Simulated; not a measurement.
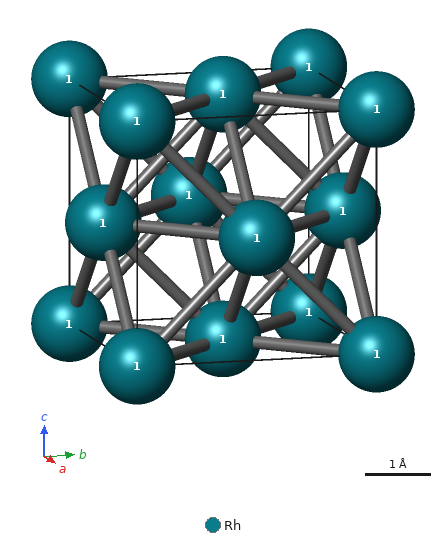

*The input geometry (ball-and-stick view of the cell 4 times as large as that of the calculation, set on its symmetry axes, seen slightly off an axis; atoms are numbered from 1 in the order of the input).*

# Rh: single-point calculation

System: Rh (Fm-3m, 1 atom in the cell).
Method: DFT, PBE, plane waves, PAW, no spin polarisation.

The structure derives from a Materials Project entry. Some settings of this run were made unusual or wrong on purpose. Figures and captions count atoms from 1; the log counts them from 0 in places.

## Output
```
Engine: dft, aarch64-unknown-linux-gnu
Pseudopotentials: kind: paw
Pseudopotential: Rh, paw, valence charge 17, recommended cutoff 420 eV (normal), Rh.paw
Functional definition: PBE
  parameter kappa = 0.804
  parameter beta = 0.06672455060314922
  exchange = pbe_x(kappa = kappa, mu = beta*pi^2/3)
  correlation = pbe_c(beta = beta)
Crystal: 1 atoms, lattice volume = 14.049 Å³
Basis set: ecut = 420 eV, 283 PW (Γ), exchange–correlation on 40×40×40 points (8 copies of the dense FFT grid, shifted against one another)
Bands: 13, of which v1, the nominal top of the filled ones, is band 9 counted from 1 (8 counted from 0)
Symmetry: 48 space group operations
Space group: Fm-3m (ITA 225), of the structure as read, at distance tolerance 2.4e-5 Å
k-points: 1
Non-local potential: Rh, projectors of the file, l = 0: 3, l = 1: 2, l = 2: 2, l = 3: 1
PAW form: soft (Blöchl's): semilocal exchange-correlation on the pseudo side does not see the compensation charge
PAW one-centre angular grid: Rh, 590 points (default); XC on 64 Gauss nodes
Initial density: superposition of atomic densities (neutral atoms: chi_scale 0, normalization atom), corrected by the library's trained network
Initial wavefunctions: pseudopotential atomic-orbital guess
Functional: x = pbe(κ = 0.804, μ = 0.2195149727645171), c = pbe(β = 0.06672455060314922)
SCF iter   1: F=—  HF=-6408.408251 eV  |F-HF|=—  |Δ(HF+E_count)|=         —  Δρ=2.52e-1  dr2=1.42e0  ethr=1.77e-3  ⟨swp⟩=4.0  Hψ=63  notcnv=0
preconditioner: auto → none  [insulator: Δε(μ)=2.017 eV  Ē_g=15.383 eV  σ=0.100 eV  W_gap=0.75  n_scr=0 (ndim 8)  ℏωp=29.7 eV  f_vac=0.000  D(μ)=17.98/eV (n_scr^D=868)  ε∞_Penn≈4.7]
SCF iter   2: F=—  HF=-6408.243285 eV  |F-HF|=—  |Δ(HF+E_count)|=   1.65e-1  Δρ=1.24e-1  dr2=3.28e-1  ethr=1.77e-3  ⟨swp⟩=2.0  Hψ=24  notcnv=0
SCF iter   3: F=—  HF=-6408.226226 eV  |F-HF|=—  |Δ(HF+E_count)|=   1.71e-2  Δρ=6.88e-3  dr2=4.68e-3  ethr=1.77e-3  ⟨swp⟩=2.0  Hψ=16  notcnv=0
SCF iter   4: F=—  HF=-6408.224768 eV  |F-HF|=—  |Δ(HF+E_count)|=   1.46e-3  Δρ=9.12e-4  dr2=4.97e-5  ethr=2.75e-5  ⟨swp⟩=2.0  Hψ=23  notcnv=0
SCF iter   5: F=—  HF=-6408.224807 eV  |F-HF|=—  |Δ(HF+E_count)|=   3.88e-5  Δρ=1.33e-4  dr2=1.24e-6  ethr=2.93e-7  ⟨swp⟩=3.0  Hψ=26  notcnv=0
SCF iter   6: F=-6408.224807 eV  HF=-6408.224807 eV  |F-HF|=2.27e-9  |Δ(HF+E_count)|=   4.97e-7  Δρ=8.74e-6  dr2=3.00e-9  ethr=5.88e-10  ⟨swp⟩=6.0  Hψ=71  notcnv=0
SCF 1 converged in 6 iterations: F = -6408.224807 eV  dr2 = 3.00e-9
  greatest PAW one-centre occupation: 1.002 electrons in one spin orbital (limit 2), on the Rh atom at site 0 (counted from 0), in its partial waves of l = 1
SCF converged after 6 iterations
Free energy (F): -6408.224807 eV
Harris-Foulkes:  -6408.224807 eV  (|F-HF|=2.27e-9)
Internal energy: -6408.134926 eV  (E = F + TS)
E sigma→0 (E₀):  -6408.179867 eV
Entropy (-TS):   -0.089881 eV (-89.881 meV/atom)
Fermi energy:    20.382879 eV
--- Per-component energies (eV) ---
  E_band       = -104.180175
  E_kinetic    = 560.202609
  E_local      = -1579.380223  (includes V_loc(G=0)·N_el)
  E_nonlocal   = 356.267131
  E_hartree    = 553.897071
  E_xc         = -221.839340
  E_vxc        = -278.447042  (∫ρ·V_xc dr)
  E_paw        = -3586.667808  (= ΣΔE_a)
  E_vpaw       = -270.618971  (= ΣTr[D̂ρ^β])
  E_aug_tail   = 0.000894  (compensation charges beyond the density's cutoff)
  E_ewald      = -2490.615259
  E_smearing   = -0.089881  (= −TS)
  E_closure    = -0.000000  (closes the sum)
  Σ components = -6408.224807   (vs F -6408.224807, Δ=0.00e0)
--- Forces (eV/Å), atoms counted from 1 ---
  atom   1  Rh     0.00000000     0.00000000    -0.00000000
  max |Σ_I F_I| component: 4.31e-25 eV/Å
--- Stress (GPa, compression-positive) ---
       18.605571       0.000000       0.000000
       -0.000000      18.605571      -0.000000
       -0.000000       0.000000      18.605571
  P = ⅓ Tr σ = 18.6056 GPa (186.056 kbar)
--- Band table (eV) ---
  k-point 0: bands = ["-57.4861", "-24.9341", "-24.9341", "-24.9341", "13.9982", "18.6616", "18.6616", "18.6616", "20.4306", "20.4306", "38.1597", "42.7437", "42.7437"]
```

This output came from the following input.

## Input file
```yaml
crystal:
  lattice:
    - [0.0, 1.9151786078, 1.9151786078]
    - [1.9151786078, 0.0, 1.9151786078]
    - [1.9151786078, 1.9151786078, 0.0]
  atoms:
    - { symbol: Rh, position: [0.0, 0.0, 0.0] }
basis:
  ecutwfc: 420
kpoints:
  mp_grid: { grid: [1, 1, 1] }
hamiltonian:
  xc: pbe
scf:
  occupations: { method: gaussian, width: 0.1 }
  max_iter: 80
output:
  forces: true
  eigenvalues: true
  stress: true
```

Command:
```bash
dft run input.yaml --threads 2 --pin off --max-ram 5120MiB --backend cpu --events-out ev --progress --plain --runs-dir out
```

## What the run reported

- outcome: converged
- space group (tolerance 0.01 Å): Fm-3m (225)
- electrons treated: 17
- free energy: −6408.2248 eV
- Fermi energy: 20.383 eV
- gap on the k-point mesh: none (metallic)
- pressure: 18.61 GPa
- largest force (length of the vector): under 0.001 eV/Å
- hardware: 2 threads of Arm Neoverse V2, 24 GiB of memory available, shared host
- peak memory: 0.23 GiB

## What went wrong

This input holds a deliberate fault: one k-point for a small cell (`kpoints.mp_grid.grid`). One point cannot sample the zone of a small cell. The run converged all the same; its numbers are those of the faulty input and shouldn't be used.

Cost: the run behind this took 0.18 s of wall time on 2 threads of Arm Neoverse V2. The machine was shared, so the time is rough. The program was a development build.
